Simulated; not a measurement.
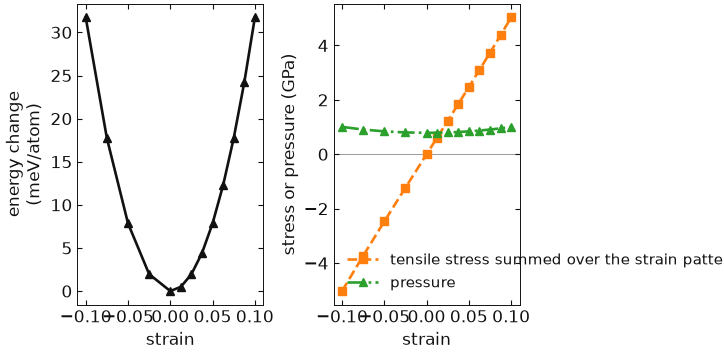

How it was computed, with an electronic-structure code: homogeneous strain of a crystal along one Voigt pattern with engineering shear, fractional coordinates fixed, by plane-wave density functional theory with PAW datasets, free energies less that of the undisturbed cell, pressure positive in compression; scalar-relativistic. Level: r2SCAN, no spin polarisation.

| setting | value |
| --- | --- |
| wave cutoff | 500 eV |
| k mesh | 8×8×8 |
| occupations | Gaussian |
| smearing width | 0.05 eV |
| k shift | (0, 0, 0) (mesh steps) |
| start | as given |
| strain pattern | (0, 0, 0, 0, 0, 1) (xx yy zz yz xz xy with engineering shear) |

Starting cell:
```yaml
crystal:
  lattice:
    - [0.00000, 2.72550, 2.72550]
    - [2.72550, 0.00000, 2.72550]
    - [2.72550, 2.72550, 0.00000]
  atoms:
    - { symbol: Mg, position: [0.00000, 0.00000, 0.00000] }
    - { symbol: Se, position: [0.50000, 0.50000, 0.50000] }
```

Energy change, tensile stress summed over the strain pattern and pressure against strain for MgSe, space group Fm-3m (No. 225).

The points at strain −0.075, −0.025, 0.05 and 0.1 follow from computed ones by symmetry.

The energy rises on both sides of the starting structure, which is therefore the lowest of these points. The energy change is 31.73 meV/atom at strain −0.1000 and 31.73 meV/atom at 0.1000; the lowest computed point is at strain 0.0000 (0.00 meV/atom), in a single well. The tensile stress summed over the strain pattern rises from −5.0 GPa at strain −0.1000 to 5.0 GPa at 0.1000, and changes sign near 0.000. The pressure goes from 1.006 GPa at strain −0.1000 to 1.006 GPa at 0.1000, not monotonically, with a low of 0.789 GPa at 0.0000. The slope of stress against strain at the start, which at zero pressure is the clamped-ion constant C66, is 49.1 GPa.

Keep in mind: reference crystal is not relaxed.

Cost: 8 of the runs behind this (r2SCAN single point; inputs of 2 atoms) took 4.3 to 8.7 s of wall time each (median 6.6 s), on one thread of Arm Neoverse V1 or Arm Neoverse V2. Launch command: `dft run input.yaml --threads 1 --pin off --max-ram 2560MiB --backend cpu --events-out ev --progress --plain --runs-dir out`. The hosts were shared, so the times are rough. The program was a development build.
